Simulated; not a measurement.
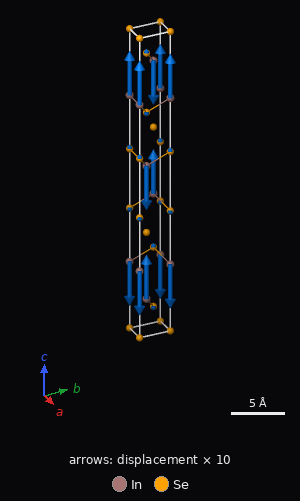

This is a relaxation of a crystal of In$_{2}$Se$_{3}$ (set up in R-3m) (coarse preliminary run). The starting structure is drawn; blue arrows show the displacements (the part carried along by the change of the cell is left out), 10 times their true length.

The picture is a ball-and-stick view of the conventional cell (3 times the calculation's cell), seen slightly off an axis. Lengths and directions refer to the drawn axes.

All numbers below come from DFT PBEsol, scalar-relativistic, plane waves, PAW.

Input file:
```yaml
crystal:
  lattice:
    - [2.0249993753, 1.1691339344, 9.80333]
    - [-2.0249993753, 1.1691339344, 9.80333]
    - [0.0, -2.3382678689, 9.80333]
  atoms:
    - { symbol: In, position: [0.222, 0.222, 0.222] }
    - { symbol: In, position: [0.778, 0.778, 0.778] }
    - { symbol: Se, position: [0.401, 0.401, 0.401] }
    - { symbol: Se, position: [0.599, 0.599, 0.599] }
    - { symbol: Se, position: [0.0, 0.0, 0.0] }
basis:
  ecutwfc: 420
kpoints:
  mp_grid: { grid: [6, 6, 6] }
hamiltonian:
  xc: pbesol
scf:
  occupations: { method: gaussian, width: 0.1 }
output:
  forces: true
  stress: true
  eigenvalues: true
relax:
  adjacent_minimum: "off"
  f_tol: 0.05
  max_steps: 80
  cell: { stress_tol: 0.5 }
```

Run as
```bash
dft run input.yaml --threads 1 --pin off --max-ram 2560MiB --backend cpu --events-out ev --progress --plain --runs-dir out
```

> What did the optimiser do to the structure, and how much energy did it gain?

Over 4 accepted moves (6 points after the start) the energy falls by 0.646 eV per cell of the calculation. The largest force component goes from 0.73 to 0.008 eV/Å. Pressure: −0.68 GPa at the start and −0.10 GPa at the end. The line search rejected the trial step at point 3 of the run, counted from 0. The SCF was repeated once at an unchanged geometry on a basis and grid sized afresh for the cell, which shifted the energy by 2.8 meV per cell of the calculation at most. The largest moves relative to the cell, 0.44 Å, are those of In1 and In2. In2 goes along +c. Largest moves by element: In 0.44 Å, Se 0.04 Å. The drawn cell changes as follows: a = b 4.050 → 3.893 Å (−3.9 %), c 29.410 → 27.122 Å (−7.8 %); the volume changes by −14.8 %. Among the contacts that change: In1–Se4 2.668 → 2.794 Å. Bond angles that change, for instance: Se4–In1–Se4 98.8° → 88.3°, In1–Se4–In1 98.8° → 88.3°. The space group stays R-3m (No. 166).

Run time: a run of the PBEsol cell relaxation behind this (5 atoms in its input) needed 86 s of wall time on one thread of Arm Neoverse V2, with a peak memory of 0.49 GiB. The host was shared, and the program was a development build.
